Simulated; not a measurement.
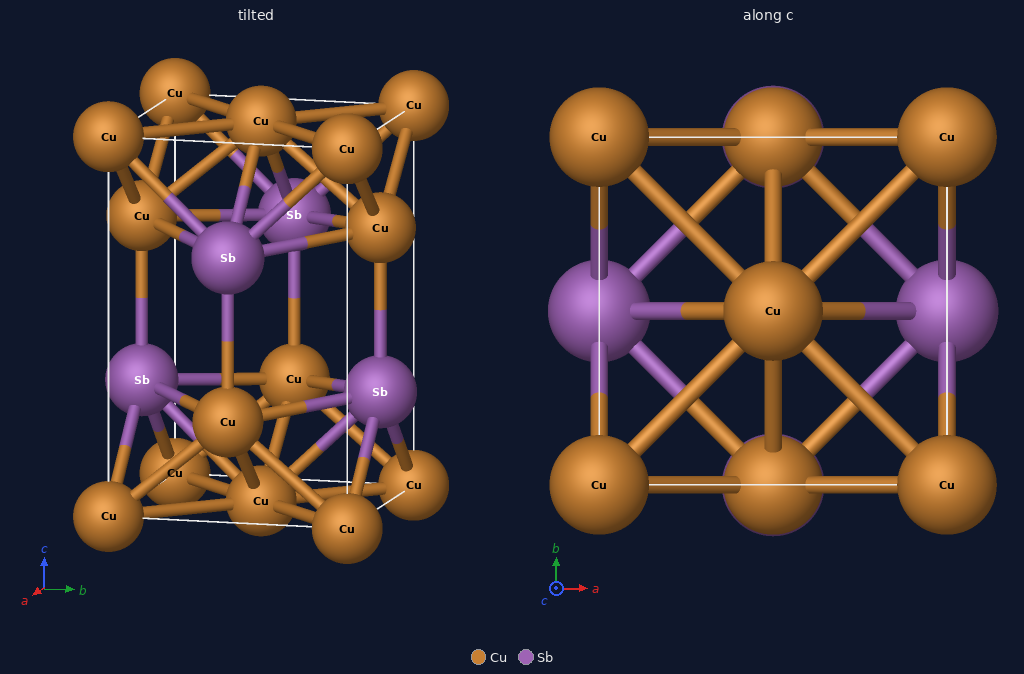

The crystal in a ball-and-stick representation, seen slightly off an axis and along the c axis. The lines enclose the conventional unit cell; boundary atoms appear with their images.

What is the formula unit?

Answer. Cu₂Sb. The cell holds 4 Cu, 2 Sb, counting shared atoms by their share.

What kind of lattice is this?

Answer. Primitive tetragonal.

Name the space group.

Answer. P4/nmm (No. 129), with Cu on 2a, Cu on 2c and Sb on 2c.

The initial geometry was a structure based on an entry of the Crystallography Open Database. It was relaxed with DFT PBEsol, scalar-relativistic, plane waves, PAW under a constraint or pressure on the cell, so some stress remains.

Run time: the PBEsol cell relaxation behind this (6 atoms in its input) took 78 s of wall time on one thread of Intel Xeon 6975P-C (Granite Rapids), with a peak memory of 0.71 GiB. The host was shared with other jobs. The program was a development build.
